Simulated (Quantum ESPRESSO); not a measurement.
# Single-point calculation of InP

InP (F-43m, 2 atoms in the cell), computed with Kohn-Sham DFT of a periodic cell, r2SCAN, SG15 PBE 1.2, no spin polarisation (Quantum ESPRESSO 7.5).

The structure derives from an entry of the Crystallography Open Database. The volume is scaled by 1.06.

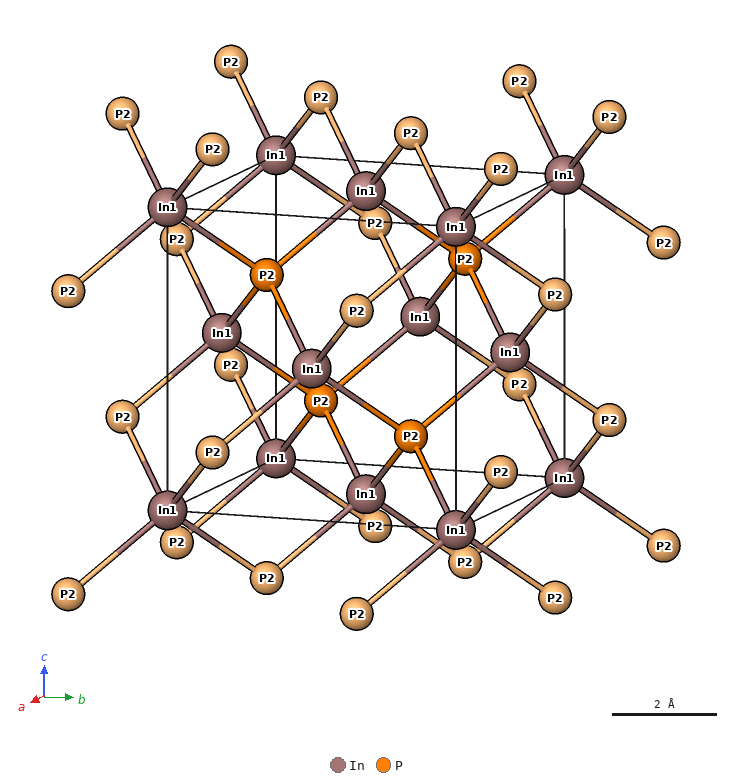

**Figure 1.** The structure as given in the input (ball-and-stick view of the cell 4 times as large as that of the calculation, set on its symmetry axes, seen slightly off an axis; neighbours outside the cell are drawn fainter; atoms are numbered from 1 in the order of the input). An atom can appear more than once, as a periodic image.

**Key numbers**

```csv
quantity,value
outcome,converged
space group (tolerance 0.01 Å),F-43m (216)
electrons treated,18
free energy,−1592.2159 eV
Fermi energy,6.882 eV
gap on the k-point mesh,0.42 eV
pressure,−3.31 GPa
hardware,"4 threads of Arm Neoverse N1, 24 GiB of memory available, shared host"
wall time,2.8 min (CPU time 11 min)
peak memory,0.44 GiB
```

**Notes**

Further notes kept with the run: potentials made for another functional. Points of doubt noted for this run: potentials made for another functional.

**Input**
```
&CONTROL
  calculation = 'scf'
  prefix = 'pwscf'
  outdir = './tmp'
  pseudo_dir = './pseudo'
  tstress = .true.
  disk_io = 'nowf'
/
&SYSTEM
  ibrav = 0
  nat = 2
  ntyp = 2
  ecutwfc = 70
  nbnd = 15
  input_dft = 'r2scan'
  occupations = 'smearing'
  smearing = 'fd'
  degauss = 0.00367493
  nosym = .true.
  nr1 = 48
  nr2 = 48
  nr3 = 48
/
&ELECTRONS
  conv_thr = 1d-08
  electron_maxstep = 120
  mixing_beta = 0.5
/
ATOMIC_SPECIES
In   114.8180 In_ONCV_PBE-1.2.upf
P     30.9738 P_ONCV_PBE-1.2.upf
CELL_PARAMETERS angstrom
   0.0000000000    2.9879753761    2.9879753761
   2.9879753761    0.0000000000    2.9879753761
   2.9879753761    2.9879753761    0.0000000000
ATOMIC_POSITIONS crystal
In     0.0000000000    0.0000000000    0.0000000000
P      0.7500000000    0.7500000000    0.7500000000
K_POINTS automatic
6 6 6 0 0 0
```

Command:
```bash
OMP_NUM_THREADS=1 mpirun -n 4 pw.x -nk 4 -in pw.in > pw.out
```

**Output**
```
This program is part of the open-source Quantum ESPRESSO suite
     for quantum simulation of materials; please cite
         "P. Giannozzi et al., J. Phys.:Condens. Matter 21 395502 (2009);
         "P. Giannozzi et al., J. Phys.:Condens. Matter 29 465901 (2017);
         "P. Giannozzi et al., J. Chem. Phys. 152 154105 (2020);
          URL
     in publications or presentations arising from this work. More details at

     IMPORTANT: XC functional enforced from input :
     Exchange-correlation= R2SCAN
                           (   0   0   0   0   0 497 498)
     Any further DFT definition will be discarded
     Please, verify this is what you really want

     K-points division:     npool     =       4
     Subspace diagonalization in iterative solution of the eigenvalue problem:
     a serial algorithm will be used

     G-vector sticks info
     --------------------
     sticks:   dense  smooth     PW     G-vecs:    dense   smooth      PW
     Sum        1237    1237    367                28571    28571    4645

     Using Slab Decomposition

     bravais-lattice index     =            0
     lattice parameter (alat)  =       7.9853  a.u.
     unit-cell volume          =     360.0457 (a.u.)^3
     number of atoms/cell      =            2
     number of atomic types    =            2
     number of electrons       =        18.00
     number of Kohn-Sham states=           15
     kinetic-energy cutoff     =      70.0000  Ry
     charge density cutoff     =     280.0000  Ry
     scf convergence threshold =      1.0E-08
     mixing beta               =       0.5000
     number of iterations used =            8  plain     mixing
     Exchange-correlation= R2SCAN
                           (   0   0   0   0   0 497 498)

     celldm(1)=   7.985293  celldm(2)=   0.000000  celldm(3)=   0.000000
     celldm(4)=   0.000000  celldm(5)=   0.000000  celldm(6)=   0.000000

     crystal axes: (cart. coord. in units of alat)
               a(1) = (   0.000000   0.707107   0.707107 )
               a(2) = (   0.707107   0.000000   0.707107 )
               a(3) = (   0.707107   0.707107   0.000000 )

     reciprocal axes: (cart. coord. in units 2 pi/alat)
               b(1) = ( -0.707107  0.707107  0.707107 )
               b(2) = (  0.707107 -0.707107  0.707107 )
               b(3) = (  0.707107  0.707107 -0.707107 )

     PseudoPot. # 1 for In read from file:
     In_ONCV_PBE-1.2.upf
     Pseudo is Norm-conserving, Zval = 13.0
     Generated using ONCVPSP code by D. R. Hamann
     Using radial grid of  602 points,  6 beta functions with:
                l(1) =   0
                l(2) =   0
                l(3) =   1
                l(4) =   1
                l(5) =   2
                l(6) =   2

     PseudoPot. # 2 for P  read from file:
     P_ONCV_PBE-1.2.upf
     Pseudo is Norm-conserving, Zval =  5.0
     Generated using ONCVPSP code by D. R. Hamann
     Using radial grid of  602 points,  4 beta functions with:
                l(1) =   0
                l(2) =   0
                l(3) =   1
                l(4) =   1

     atomic species   valence    mass     pseudopotential
     In               13.00   114.81800     In( 1.00)
     P                 5.00    30.97380     P ( 1.00)

     No symmetry found

   Cartesian axes

     site n.     atom                  positions (alat units)
         1        In     tau(   1) = (   0.0000000   0.0000000   0.0000000  )
         2        P      tau(   2) = (   1.0606602   1.0606602   1.0606602  )

     number of k points=   112  Fermi-Dirac smearing, width (Ry)=  0.0037

     Number of k-points >= 100: set verbosity='high' to print them.

     Dense  grid:    28571 G-vectors     FFT dimensions: (  48,  48,  48)

     WARNING: libxc functional with ID  497 depends
      on external parameters: check the user_guide of
      QE if you need to modify them or to check their
      default values.

     WARNING: libxc functional with ID  498 depends
      on external parameters: check the user_guide of
      QE if you need to modify them or to check their
      default values.

     Initial potential from superposition of free atoms

     starting charge      17.8730, renormalised to      18.0000
     Starting wfcs are random

     Self-consistent Calculation

     iteration #  1     ecut=    70.00 Ry     beta= 0.50
     Davidson diagonalization with overlap
     ethr =  1.00E-02,  avg # of iterations =  9.7

     total energy              =    -116.87846254 Ry
     estimated scf accuracy    <      18.29820587 Ry

     iteration #  2     ecut=    70.00 Ry     beta= 0.50
     Davidson diagonalization with overlap
     ethr =  1.00E-02,  avg # of iterations =  1.0

     total energy              =    -117.01593084 Ry
     estimated scf accuracy    <       6.21878581 Ry

     iteration #  3     ecut=    70.00 Ry     beta= 0.50
     Davidson diagonalization with overlap
     ethr =  1.00E-02,  avg # of iterations =  1.0

     total energy              =    -117.02368096 Ry
     estimated scf accuracy    <       0.15279673 Ry

     iteration #  4     ecut=    70.00 Ry     beta= 0.50
     Davidson diagonalization with overlap
     ethr =  8.49E-04,  avg # of iterations =  1.1

     total energy              =    -117.02554847 Ry
     estimated scf accuracy    <       0.00040968 Ry

     iteration #  5     ecut=    70.00 Ry     beta= 0.50
     Davidson diagonalization with overlap
     c_bands:  1 eigenvalues not converged
     c_bands:  1 eigenvalues not converged
     ethr =  2.28E-06,  avg # of iterations = 10.1

     total energy              =    -117.02570706 Ry
     estimated scf accuracy    <       0.00025092 Ry

     iteration #  6     ecut=    70.00 Ry     beta= 0.50
     Davidson diagonalization with overlap
     ethr =  1.39E-06,  avg # of iterations =  1.3

     total energy              =    -117.02571024 Ry
     estimated scf accuracy    <       0.00001284 Ry

     iteration #  7     ecut=    70.00 Ry     beta= 0.50
     Davidson diagonalization with overlap
     ethr =  7.14E-08,  avg # of iterations =  1.1

     total energy              =    -117.02571072 Ry
     estimated scf accuracy    <       0.00000019 Ry

     iteration #  8     ecut=    70.00 Ry     beta= 0.50
     Davidson diagonalization with overlap
     ethr =  1.08E-09,  avg # of iterations =  3.6

     total energy              =    -117.02571079 Ry
     estimated scf accuracy    <       0.00000009 Ry

     iteration #  9     ecut=    70.00 Ry     beta= 0.50
     Davidson diagonalization with overlap
     ethr =  5.12E-10,  avg # of iterations =  1.1

     End of self-consistent calculation

     Number of k-points >= 100: set verbosity='high' to print the bands.

     the Fermi energy is     6.8820 ev

!    total energy              =    -117.02571079 Ry
     estimated scf accuracy    <          2.7E-09 Ry
     smearing contrib. (-TS)   =      -0.00000952 Ry
     internal energy E=F+TS    =    -117.02570128 Ry

     The total energy is F=E-TS. E is the sum of the following terms:
     one-electron contribution =     -43.52075644 Ry
     hartree contribution      =      31.01395857 Ry
     xc contribution           =     -16.52432132 Ry
     ewald contribution        =     -87.99458208 Ry

     convergence has been achieved in   9 iterations

     Computing stress (Cartesian axis) and pressure

          total   stress  (Ry/bohr**3)                   (kbar)     P=      -33.12
  -0.00022517  -0.00000000   0.00000000          -33.12       -0.00        0.00
  -0.00000000  -0.00022517  -0.00000000           -0.00      -33.12       -0.00
   0.00000000  -0.00000000  -0.00022517            0.00       -0.00      -33.12

=------------------------------------------------------------------------------=
   JOB DONE.
=------------------------------------------------------------------------------=
```

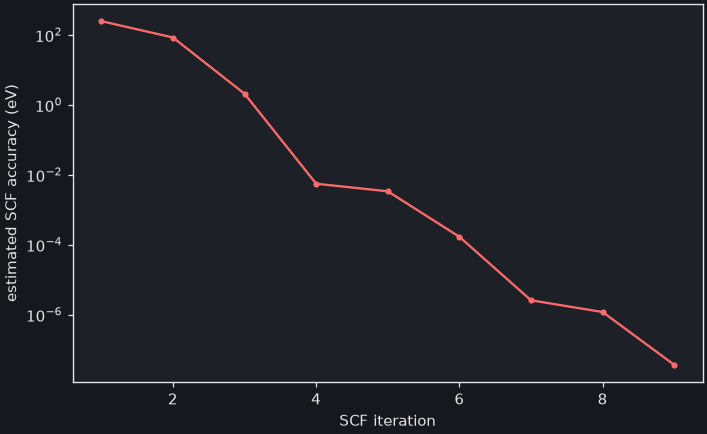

**Figure 2.** Convergence of the self-consistent field: estimated SCF accuracy against the iteration. The field takes 9 iterations in all.
